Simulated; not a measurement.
The structure in question:

```
Li S
1.0
     5.36964    0.00000    0.00000
     0.00000    5.36964    0.00000
     0.00000    0.00000    5.36964
Li S
8 4
Direct
  0.25000 0.75000 0.75000
  0.25000 0.25000 0.75000
  0.25000 0.25000 0.25000
  0.25000 0.75000 0.25000
  0.75000 0.75000 0.25000
  0.75000 0.25000 0.25000
  0.75000 0.25000 0.75000
  0.75000 0.75000 0.75000
  0.00000 0.00000 0.00000
  0.00000 0.50000 0.50000
  0.50000 0.00000 0.50000
  0.50000 0.50000 0.00000
```

Summarise the structure in words.

The solid is Li2S. The structure has Fm-3m (No. 225) symmetry and a face-centred cubic lattice. Among the common structure types it is antifluorite. The cell has 12 atoms, namely 8 Li, 4 S. The polyhedra are LiS4 tetrahedra; they share corners and edges. The coordination shell of Li holds four S in a tetrahedral arrangement at 2.33 Å. S is surrounded by eight Li in a cubic arrangement at 2.33 Å. The bonds build a three-dimensional framework.

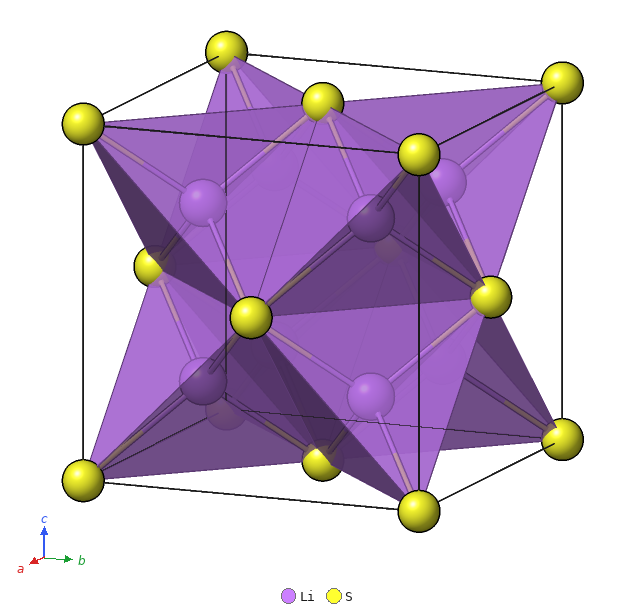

The figure gives a polyhedral picture of the atoms, viewed slightly off an axis. The conventional unit cell is outlined; an atom on or near a face, edge or corner is repeated at each equivalent position. Colours: lithium purple, sulfur yellow.

Origin of the cell: a structure based on an entry of the Crystallography Open Database. The cell was then strained or its atoms displaced on purpose. It was the input of a calculation with the program.

At this level of theory the cell isn't at rest (compressed, at 10 GPa), so its distances can differ from those at equilibrium, the more so the softer the solid.

The r2SCAN single point behind this (3 atoms in its input) took 1 s on 4 threads of Arm Neoverse V1, with a peak memory of 0.41 GiB. Launch command: `dft run input.yaml --threads 4 --pin off --max-ram 4608MiB --backend cpu --events-out ev --progress --plain --runs-dir out`. The host was shared with other jobs. The program was a development build.
